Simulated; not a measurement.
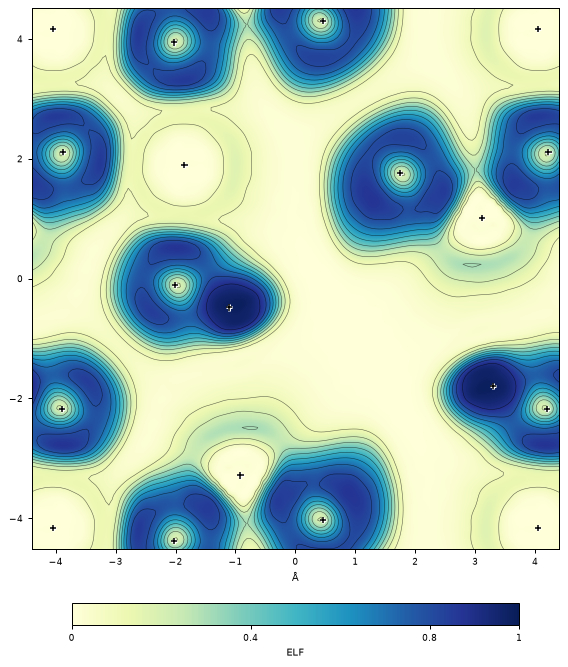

The ELF on a plane through atoms (crosses mark nuclei in the plane).

Theory: DFT, r2SCAN, plane-wave PAW, default files, scalar-relativistic.

Candidates:
A. SiO₂, a = 9.78 Å, b = 7.54 Å, c = 9.44 Å, α = 90.00°, β = 90.00°, γ = 90.00°. Space group Pmma; a structure from a database of computed crystals, not necessarily the ambient phase.
B. Zn₂PHO₅, a = 8.10 Å, b = 8.32 Å, c = 5.97 Å, α = 90.00°, β = 90.00°, γ = 90.00°. Space group P2₁2₁2; not relaxed (largest force 0.4 eV/Å); computed pressure about −3 GPa in this cell.
C. TiO₂, a = 10.19 Å, b = 10.19 Å, c = 2.97 Å, α = 90.00°, β = 90.00°, γ = 90.00°. Space group I4/m; a structure from a database of computed crystals, not necessarily the ambient phase; computed without spin polarisation.

**Which system is this?**

Candidate B: Zn₂PHO₅ on the (001) plane of the standardised cell, which holds Zn, H, P and O. O–H (0.97 Å): the ELF climbs to about 1 towards the hydrogen, as it does in any bond to H: a covalent bond by its length. P–O (1.56 Å): the ELF peaks at about 0.85 between the atoms: a shared but strongly polarised pair.

Time and hardware: 3 timed runs behind this (inputs of 12 to 36 atoms) took 53 s to 2.4 min of wall time each, on one thread of Intel Xeon 6975P-C (Granite Rapids). The hosts were shared, so the times are rough. The program was a development build.
